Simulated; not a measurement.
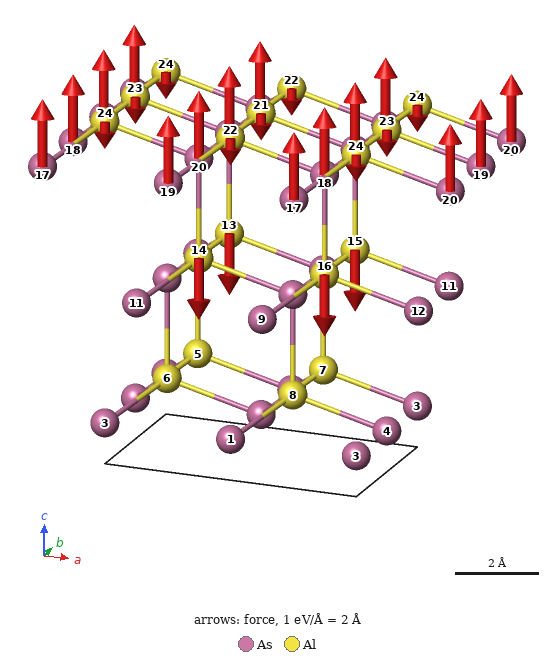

Starting geometry of a slab of composition AlAs (cut from the F-43m phase) with the computed forces as red arrows. The picture is a ball-and-stick view of the cell of the calculation, outlined in the plane, without the vacuum, seen slightly off an axis.

Case: clean slab, lower half held. The slab is the (1 1 1) face of AlAs. 12 atoms are held fixed.

Level of theory: DFT PBE+D3(BJ), scalar-relativistic, plane waves, PAW. Settings: plane-wave cutoff 420 eV; k-point mesh 6 × 6 × 1; occupations gaussian; smearing width 0.05 eV; no spin polarisation; dipole correction; atoms relaxed in a fixed cell; force threshold 0.03 eV/Å; at most 70 steps.

Is this structure relaxed? If not, where do the atoms go?

It isn't relaxed: the largest force vector, on As atoms, is 0.83 eV/Å. The atoms end up moving mostly along the starting forces (cosine between the two patterns 0.86). After 3 accepted moves (4 points after the start) the energy has fallen by 0.218 eV per cell of the calculation. The largest force component left free by the constraints goes from 0.83 to 0.0041 eV/Å. 1 step only repeated the SCF at the same geometry. The largest moves, 0.077 Å, are those of Al atoms. By element the largest moves are Al 0.077 Å, As 0.041 Å. The cell stays as it was. Some distances before and after: Al–As 2.453 → 2.570 Å, Al–As 2.453 → 2.416 Å. Bond angles that change, for instance: Al–As–Al 109.5° → 106.9°, Al–As–Al 109.5° → 112.0°, As–Al–As 109.5° → 112.0°.

A run of the PBE+D3(BJ) relaxation behind this (24 atoms in its input) needed 2.3 min on 4 threads of Arm Neoverse V2, with a peak memory of 3.7 GiB. The command was `dft run input.yaml --threads 4 --pin off --max-ram 10240MiB --backend cpu --events-out ev --progress --plain --runs-dir out`. The host was shared with other jobs. The program was a development build.
